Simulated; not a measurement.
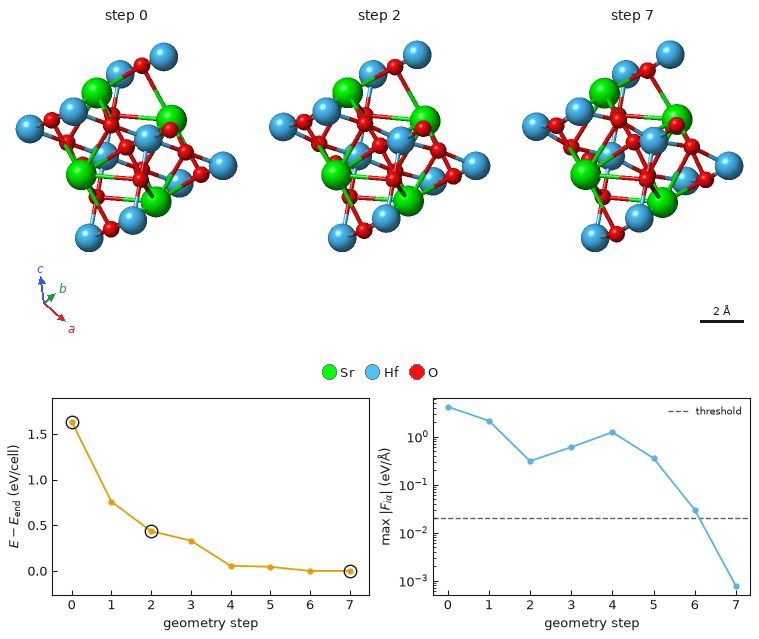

Frames of a relaxation of a defect cell of composition Sr$_{4}$Hf$_{4}$O$_{11}$ (cell charge +2), marked on the history of the run. A ball-and-stick model of the atoms within 5.0 Å of the atom that moves most (axes of the cell of the calculation), seen slightly off an axis.

These are results of DFT PBE, scalar-relativistic, plane waves, PAW; settings changed, not measurements.

Input
```yaml
crystal:
  lattice:
    - [-4.1503387815, 4.1503387815, 4.1503387815]
    - [4.1503387815, -4.1503387815, 4.1503387815]
    - [4.1503387815, 4.1503387815, -4.1503387815]
  atoms:
    - { symbol: Sr, position: [0.0, 0.5, 0.5] }
    - { symbol: Sr, position: [0.5, 0.0, 0.5] }
    - { symbol: Sr, position: [0.5, 0.5, 0.0] }
    - { symbol: Sr, position: [0.0, 0.0, 0.0] }
    - { symbol: Hf, position: [0.5, 0.5, 0.5] }
    - { symbol: Hf, position: [0.0, 0.0, 0.5] }
    - { symbol: Hf, position: [0.0, 0.5, 0.0] }
    - { symbol: Hf, position: [0.5, 0.0, 0.0] }
    - { symbol: O, position: [0.75, 0.75, 0.5] }
    - { symbol: O, position: [0.75, 0.25, 0.0] }
    - { symbol: O, position: [0.25, 0.75, 0.0] }
    - { symbol: O, position: [0.5, 0.75, 0.75] }
    - { symbol: O, position: [0.0, 0.25, 0.75] }
    - { symbol: O, position: [0.0, 0.75, 0.25] }
    - { symbol: O, position: [0.25, 0.25, 0.5] }
    - { symbol: O, position: [0.25, 0.5, 0.25] }
    - { symbol: O, position: [0.75, 0.0, 0.25] }
    - { symbol: O, position: [0.75, 0.5, 0.75] }
    - { symbol: O, position: [0.25, 0.0, 0.75] }
total_charge: 2
basis:
  ecutwfc: "500 eV"
kpoints:
  mp_grid: { grid: [4, 4, 4] }
hamiltonian:
  xc: pbe
scf:
  occupations: { method: gaussian, width: 0.05 }
output:
  forces: true
  eigenvalues: true
  stress: true
relax:
  adjacent_minimum: "off"
  f_tol: 0.02
  max_steps: 50
```

Run as
```bash
dft run input.yaml --threads 4 --pin off --max-ram 9216MiB --backend cpu --events-out ev --progress --plain --runs-dir out
```

> What happens along the run?

The largest moves, 0.26 Å, are those of 8 atoms (O9, O10, O11, O15 and others). O19 goes roughly along [0 1 1]. Largest moves by element: O 0.26 Å, Hf 0.12 Å, Sr 0.08 Å. The cell stays as it was. Among the contacts that change: Sr1–O11 2.935 → 3.164 Å, Sr1–O10 2.935 → 2.714 Å, Hf5–O12 2.075 → 1.958 Å, Sr1–O12 2.935 → 3.017 Å. Bond angles that change, for instance: O10–Hf8–O11 180.0° → 158.9°, Hf7–O10–Hf8 180.0° → 162.5°, O9–Hf6–O15 180.0° → 166.1°. After 7 geometry steps the energy has fallen by 1.637 eV per cell of the calculation. The largest force component goes from 4.2 to 0.00078 eV/Å. From step 0 to 2: Sr atoms move most (0.11 Å), energy −1.201 eV per cell of the calculation. From step 2 to 7: Sr atoms move most (0.19 Å), energy −0.436 eV per cell of the calculation.

Limits of the set-up: the periodic images lie only 7.2 Å apart, so the values are limited by the cell's size; the cell is charged, on a uniform background, and energies carry no finite-size correction.

Timing: the run behind this (19 atoms in its input) took 2 min (wall time) on 4 threads of Arm Neoverse V1, with a peak memory of 1.5 GiB. The host was shared, and the program was a development build.
